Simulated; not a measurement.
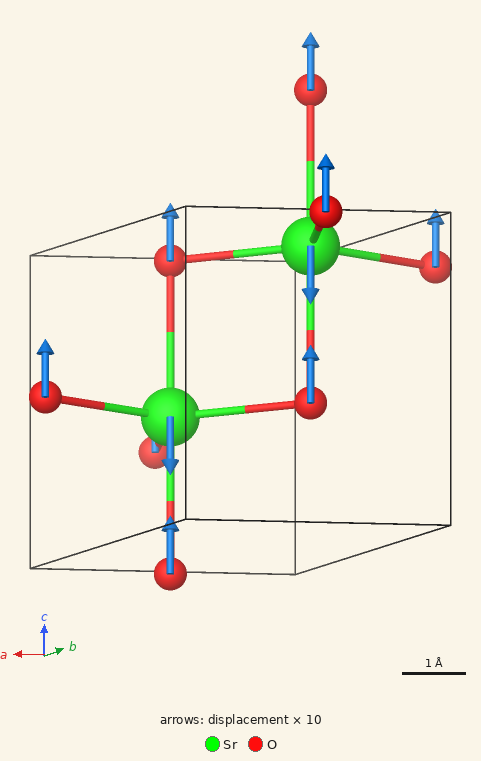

A symmetric starting cell of SrO. The blue arrows show how the atoms are displaced (without the part that the change of the cell carries along), magnified 10 times. Besides, the cell is strained by −3.8 % along c and +5.2 % across it (volume +6.5 %). The picture is a ball-and-stick view of the cell of the calculation, seen from a free direction.

These are results of DFT PBE, scalar-relativistic, plane waves, PAW, not measurements. (plane-wave cutoff 420 eV; k-point mesh 9 × 9 × 6; occupations gaussian; smearing width 0.02 eV; no spin polarisation)

How are the atoms displaced, and what does the calculation give?

Answer. Atoms are displaced by 0.10 Å relative to the cell. No relaxation follows. The starting cell wasn't computed here and needn't be at equilibrium, so the pressure needn't be due to the change alone. The pressure is −0.3 GPa (not all of it need come from the change, since the unchanged cell can be under pressure at this level too). The principal stresses (compression positive) are 7.4 GPa along c and −4.1 GPa across it. The largest forces, 0.93 eV/Å, act on Sr and O. The forces point straight back along the displacements (cosine −1.00). Some distances before and after: O–Sr 2.584 → 2.294 Å, O–Sr 2.468 → 2.603 Å, O–Sr 2.571 → 2.666 Å. The space group stays P6_3mc (No. 186).

Run time: the PBE single point behind this (4 atoms in its input) needed 15 s of wall time on one thread (processor not recorded). The command was `dft run input.yaml --threads 1 --pin off --max-ram 1331MiB --backend cpu --events-out ev --progress --plain --runs-dir out`. The program was a development build.
